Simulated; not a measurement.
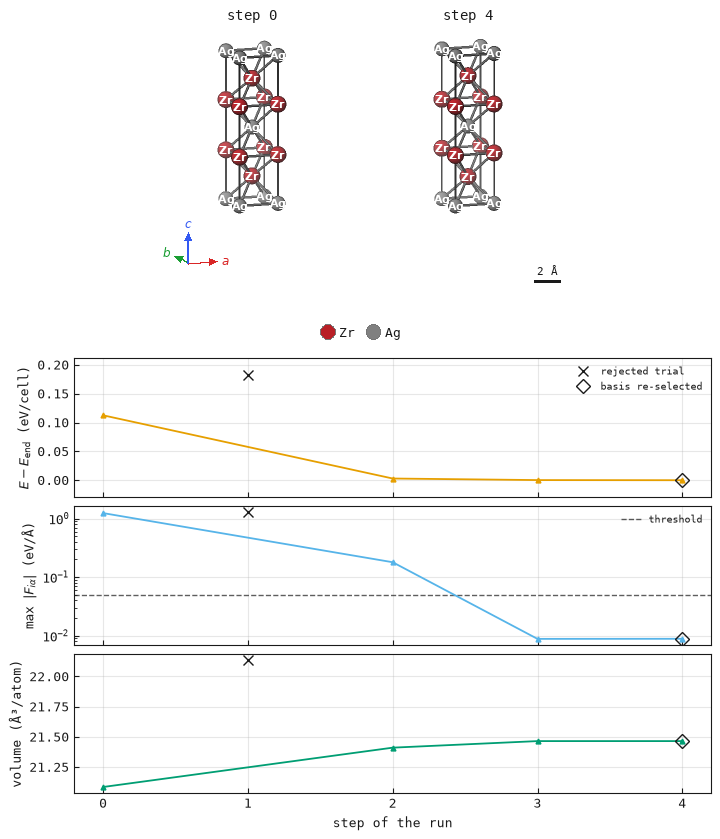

First and last geometry of a relaxation of solid Zr$_{2}$Ag (set up in I4/mmm) (coarse preliminary run), with the history of the run. The picture is a ball-and-stick view of the conventional cell (2 times the calculation's cell), seen slightly off an axis. Lengths and directions refer to the drawn axes.

The calculation used DFT PBE, scalar-relativistic, plane waves, PAW. Settings: plane-wave cutoff 420 eV; k-point mesh 8 × 8 × 8; occupations gaussian; smearing width 0.1 eV; no spin polarisation; cell and atoms relaxed; force threshold 0.05 eV/Å; at most 80 steps.

Read the history and describe the run.

It converged. The energy falls by 0.112 eV per cell of the calculation in 2 accepted moves (4 points after the start). The largest force component goes from 1.2 to 0.0089 eV/Å. Pressure: 3.47 GPa at the start and 0.11 GPa at the end. The line search rejected the trial step at point 1 of the run. At 1 point the geometry stayed and the basis and grid were re-selected for the new cell (energy shift of 0.2 meV per cell of the calculation at most each time). The largest moves relative to the cell, 0.081 Å, are those of Zr atoms. Ag stays in place. The drawn cell changes as follows: a = b 3.246 → 3.255 Å (+0.3 %), c 12.004 → 12.159 Å (+1.3 %); the volume changes by +1.8 %. Some distances before and after: Zr–Zr 2.993 → 3.120 Å, Ag–Zr 3.071 → 3.040 Å, Zr–Zr 3.246 → 3.255 Å, Ag–Ag 3.246 → 3.255 Å. The space group stays I4/mmm (No. 139). The run took roughly 14 core-seconds on a shared host.

```tsv
step	E − E(0), meV/atom	largest force component, eV/Å	pressure, GPa	volume, Å³/atom	note
0	0.00	1.2373	3.47	21.085	
1	23.49	1.2822	-3.11	22.134	rejected
2	-36.50	0.1795	0.52	21.410	
3	-37.41	0.0088	0.11	21.465	
4	-37.48	0.0089	0.11	21.465	same geometry, new basis
```
